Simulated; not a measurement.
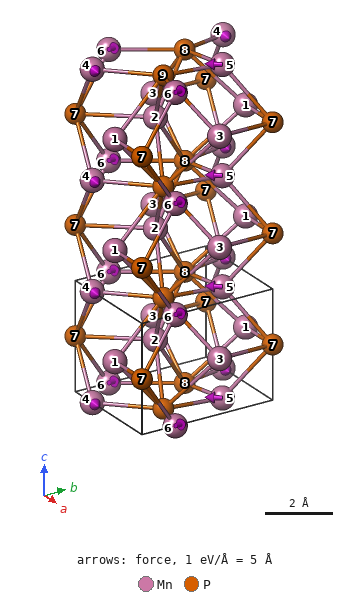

Starting geometry of a crystal of Mn₂P (built on the database_189 type) (coarse preliminary run) with the computed forces as purple arrows. Style: ball-and-stick. Shown: the cell of the calculation, repeated 1 × 1 × 3 with one cell outlined, slightly off an axis.

Case: structure reported for this formula (P-62m, No. 189).

The calculation used an electronic-structure code, DFT PBE, scalar-relativistic, plane waves, PAW. Settings: plane-wave cutoff 420 eV; k-point mesh 3 × 3 × 6; occupations gaussian; smearing width 0.1 eV; collinear spin; cell and atoms relaxed; force threshold 0.04 eV/Å; at most 70 steps.

What follows when this structure is relaxed?

Answer. It isn't relaxed: the largest force vector, on Mn atoms, is 0.11 eV/Å. The final displacements have little in common with the starting forces (cosine between the two patterns 0.22). Over 3 accepted moves (5 points after the start) the energy falls by 0.344 eV per cell of the calculation. The largest force component goes from 0.11 to 0.0016 eV/Å. Pressure: −7.49 GPa at the start and 0.05 GPa at the end. The line search rejected the trial step at point 2 of the run, counted from 0. At 1 point the geometry stayed and the basis and grid were re-selected for the new cell (energy shift of 2.0 meV per cell of the calculation at most each time). The largest moves relative to the cell, 0.037 Å, are those of Mn1, Mn2 and Mn3. Mn2 goes along [−1 −1 0]. P stays in place. The volume changes by −5.7 %, with a = b 6.074 → 6.072 Å (0.0 %), c 3.454 → 3.260 Å (−5.6 %). Some distances before and after: Mn1–Mn5 2.763 → 2.681 Å, Mn4–P7 2.318 → 2.253 Å, Mn1–P8 2.527 → 2.470 Å, Mn1–Mn4 2.691 → 2.650 Å. Bond angles that change, for instance: P8–Mn3–P8 86.2° → 82.6°, P7–Mn5–P7 96.3° → 92.7°, P8–Mn3–P9 87.9° → 90.4°. The space group stays P-62m (No. 189). The run may lie on a higher electronic state than the lowest, so the end point isn't shown to be the ground-state structure.

Time and hardware: the PBE cell relaxation behind this (9 atoms in its input) took 81 s on one thread of AMD EPYC 9R45 (Zen 5), with a peak memory of 0.51 GiB. The command was `dft run input.yaml --threads 1 --pin off --max-ram 2560MiB --backend cpu --events-out ev --progress --plain --runs-dir out`. The host was shared with other jobs. The program was a development build.
